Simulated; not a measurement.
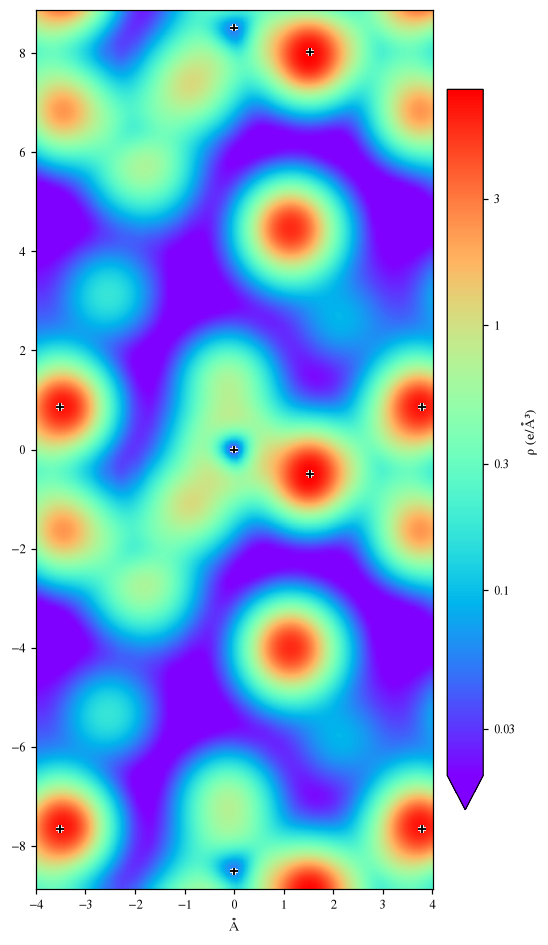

The valence pseudo-density on a plane through atoms (crosses mark nuclei in the plane).

Method: DFT, PBE, plane-wave PAW, default files, scalar-relativistic.

Candidates:
A. WO2, a = 5.58 Å, b = 4.90 Å, c = 5.66 Å, α = 90.00°, β = 120.68°, γ = 90.00°. Space group P2₁/c; not relaxed (largest force 0.3 eV/Å); computed pressure about 6 GPa in this cell; the program warned that a starting moment wasn't kept; spin-polarised, but the moments vanished.
B. Si11PO24 (cell with a defect), a = 10.09 Å, b = 10.09 Å, c = 7.31 Å, α = 113.37°, β = 113.37°, γ = 115.16°. Not relaxed (largest force component 1.7 eV/Å); computed pressure about 9 GPa in this cell; the program warned that a starting moment wasn't kept; spin-polarised, but the moments vanished.
C. GeS, a = 10.47 Å, b = 3.64 Å, c = 4.30 Å, α = 90.00°, β = 90.00°, γ = 90.00°. Space group Pnma; computed pressure about 3 GPa in this cell.

> Which system is this?

Candidate B: Si11PO24 on the (110) plane of the calculation cell, which holds P, Si and O. Si–O (1.61 Å): ρ is about 1.2 e/Å³ halfway. P–O (1.61 Å): ρ is about 1.5 e/Å³ halfway.

Cost: 3 timed runs behind this (inputs of 8 to 36 atoms) took 42 s to 3 min of wall time each, on 1 to 4 threads of Intel Xeon 6975P-C (Granite Rapids) or Intel Xeon Platinum 8259CL (Skylake/Cascade Lake). The hosts were shared, so the times are rough. The program was a development build.
